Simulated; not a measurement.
Cell and atoms:

```cif
data_structure
_symmetry_space_group_name_H-M 'P -6 m 2'
_symmetry_Int_Tables_number 187
_cell_length_a 3.1802
_cell_length_b 3.1802
_cell_length_c 6.6128
_cell_angle_alpha 90.000
_cell_angle_beta 90.000
_cell_angle_gamma 120.000
_cell_volume 57.92
loop_
_atom_site_label
_atom_site_type_symbol
_atom_site_symmetry_multiplicity
_atom_site_Wyckoff_symbol
_atom_site_fract_x
_atom_site_fract_y
_atom_site_fract_z
_atom_site_occupancy
W1 W 1 a 0.00000 0.00000 0.00000 1
Se1 Se 2 h 0.33333 0.66667 0.25539 1
```

Summarise the structure in words.

Chemical formula WSe₂. The lattice is primitive hexagonal and the space group P-6m2 (No. 187). It has 3 atoms to the cell (1 W, 2 Se). The polyhedra are WSe6 trigonal prisms; they share edges. The W atoms are each bonded to six Se in a trigonal prismatic arrangement at 2.49 Å. The neighbours of Se are three W in a trigonal pyramidal arrangement at 2.49 Å. Some metal-metal contacts may not be counted. The contacts within bonding distance build WSe2 layers parallel to (001).

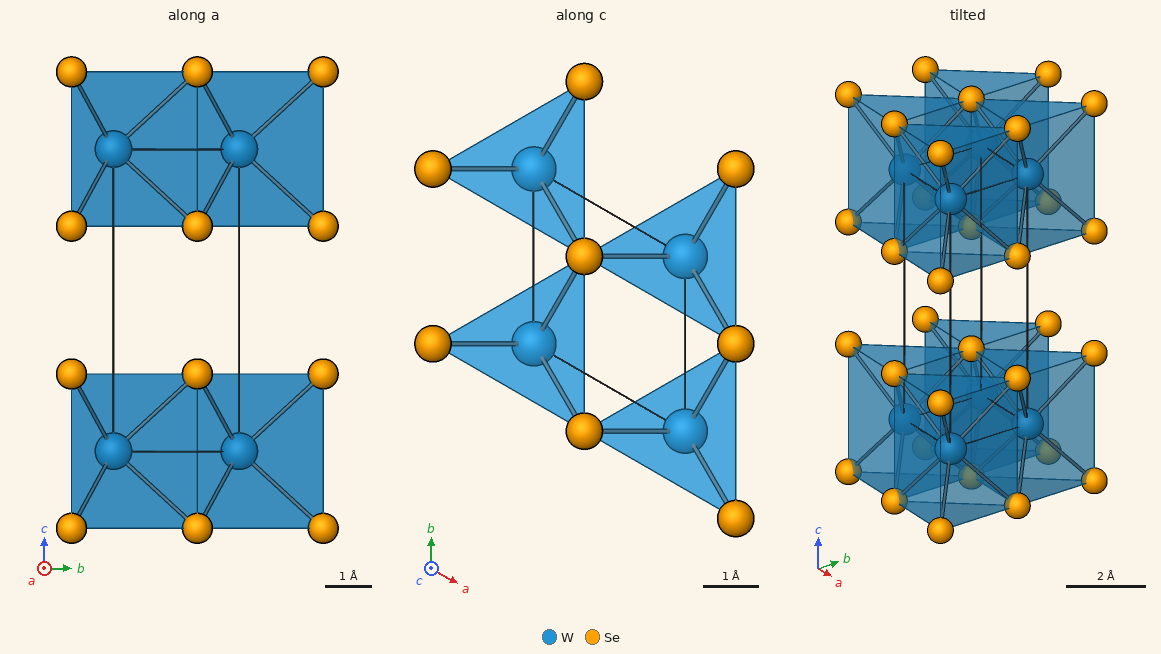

An orthographic polyhedral view of the structure, along the a axis, along the c axis and slightly off an axis. The edges of the conventional unit cell are marked. A few atoms beyond the faces are included.

The cell started as a structure listed in the Materials Project. It was relaxed with the program, DFT PBEsol+D3(BJ), scalar-relativistic, plane waves, PAW under a constraint or pressure on the cell, so some stress remains.

At this level of theory the run's own cell isn't at rest (compressed, at 5 GPa), so its distances can differ from those at equilibrium, the more so the softer the solid.

Cost: the run behind this (3 atoms in its input) took 14 s of wall time on one thread of AMD EPYC 9R45 (Zen 5), with a peak memory of 0.44 GiB. Command: `dft run input.yaml --threads 1 --pin off --max-ram 2560MiB --backend cpu --events-out ev --progress --plain --runs-dir out`. The host was shared with other jobs. The program was a development build.
